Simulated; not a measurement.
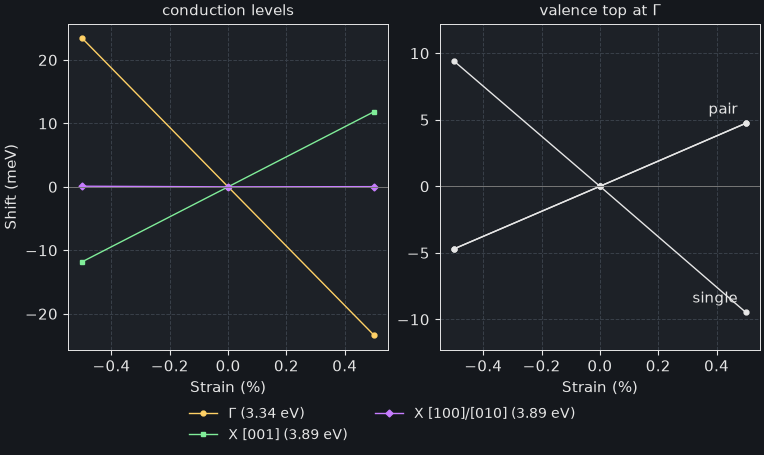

Shifts of the lowest conduction level at the points named, against the centre of the valence top at Γ (unstrained energies in the legend), and the splitting of that top about its centre. Directions are on the cubic axes.

System: zincblende MgSe, space group F-43m (No. 216), 2 atoms in the primitive cell, in a cell relaxed beforehand; cubic a = 5.947 Å. Here the cell is stretched along z by ±0.5 %, with x and y held, and the atoms are carried along without relaxing. Method: r2SCAN, built-in PAW set, no spin polarisation, no spin-orbit coupling, 8×8×8 k mesh, 500 eV cutoff, fixed occupations.

How fast does each conduction level move?

Answer. For each 1 % of strain: −47 meV at Γ, +24 meV at X [001] and 0 meV at X [100]/[010].

What shear deformation potential follows for the X levels?

Answer. For the X levels E[001] − E[100] = Ξu (εzz − εxx), and the splitting is +24 meV for 1 %, so Ξu = 2.4 eV.

How does the valence top split?

Answer. The threefold valence top splits at 28 meV for each 1 % of strain; under tension the single level lies below the pair. With E(single) − E(pair) = 3b (εzz − εxx), b = −0.94 eV.

Spin-orbit coupling is left out, which matters for Se. The PAW data sets were made with another functional. LDA, GGA and most meta-GGA functionals understate gaps. The usual form of MgSe is rocksalt. Spin-orbit coupling, left out here, splits this threefold top even without strain.

Timing: 3 timed runs behind this (inputs of 2 atoms) needed 8.4 to 14 s of wall time each, on one thread of AMD EPYC 7R43 (Zen 3). Launch command: `dft run input.yaml --threads 1 --pin off --max-ram 3072MiB --backend cpu --events-out ev --progress --plain --runs-dir out`. The hosts were shared with other jobs. The program was a development build.
